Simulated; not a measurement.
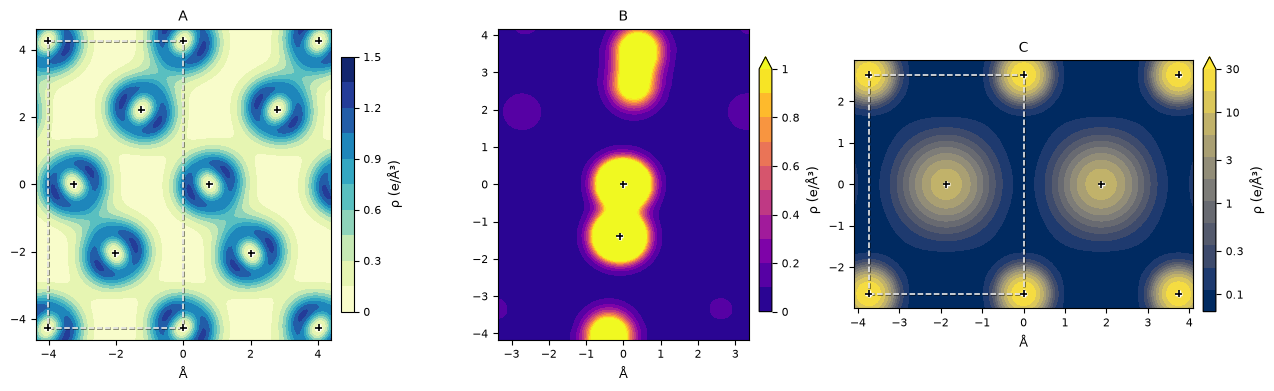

The valence electron density of 3 systems, each on a plane through atoms (crosses mark nuclei in the plane).

These are results of DFT PBEsol, scalar-relativistic, plane waves, PAW, not measurements.

System 1: MgTl, the (011̄) plane of the conventional cell. Space group Pm-3m; changed on purpose from its base cell (volume × 1.10); computed pressure about −3 GPa in this cell; computed without spin polarisation.

```
Mg Tl
1.0
     3.73942    0.00000    0.00000
     0.00000    3.73942    0.00000
     0.00000    0.00000    3.73942
Mg Tl
1 1
Direct
  0.00000 0.00000 0.00000
  0.50000 0.50000 0.50000
```

System 2: F, the (011) plane of the conventional cell. Space group C2/c.

```xyz
8
Lattice="6.0200 0.0000 0.3674 0.0000 3.5773 0.0000 -1.1951 0.0000 6.6817" Properties=species:S:1:pos:R:3 pbc="T T T"
F     1.4136    1.1890    0.7212
F     4.4236    2.9777    0.9049
F     0.9989    2.9777    2.8033
F     4.0089    1.1890    2.9870
F     0.4014    0.5997    6.1442
F     3.4114    2.3883    6.3279
F     0.8160    2.3883    4.0620
F     3.8260    0.5997    4.2457
```

System 3: Br, the (100) plane of the standardised cell. Space group C2/c.

```
Br
1.0
     7.13889    0.00000    0.83814
     0.00000    4.03019    0.00000
    -1.00959    0.00000    8.46973
Br
8
Cartesian
  -0.6255 2.6357 5.2521
  2.9440 0.6206 5.6712
  -0.8866 0.6206 7.4527
  2.6829 2.6357 7.8718
  -0.3818 1.3952 3.2179
  3.1877 3.4103 3.6369
  -0.1207 3.4103 1.0173
  3.4488 1.3952 1.4364
```

**Match each panel to its system.**

Panel A is system 3, Br: the plane holds Br. Br–Br (2.40 Å): ρ at the midpoint is about 0.62 e/Å³. Panel B is system 2, F: the plane holds F. F–F (1.40 Å): ρ is about 2 e/Å³ halfway. Panel C is system 1, MgTl: the plane holds Mg and Tl. Mg–Tl (3.24 Å): ρ at the midpoint is about 0.13 e/Å³, with its minimum of 0.09 e/Å³ about 1.2 Å from Mg.

Wall-clock times: PBEsol single point (2 atoms), 5 s on one thread of Arm Neoverse V1; PBEsol cell relaxation (2 runs, 4 atoms), 8.9 to 18 s each on one thread of Arm Neoverse V2. Launch command: `dft run input.yaml --threads 1 --pin off --max-ram 2560MiB --backend cpu --events-out ev --progress --plain --runs-dir out`. The times give a sense of scale, and aren't a controlled comparison. The hosts were shared with other jobs. The program was a development build.
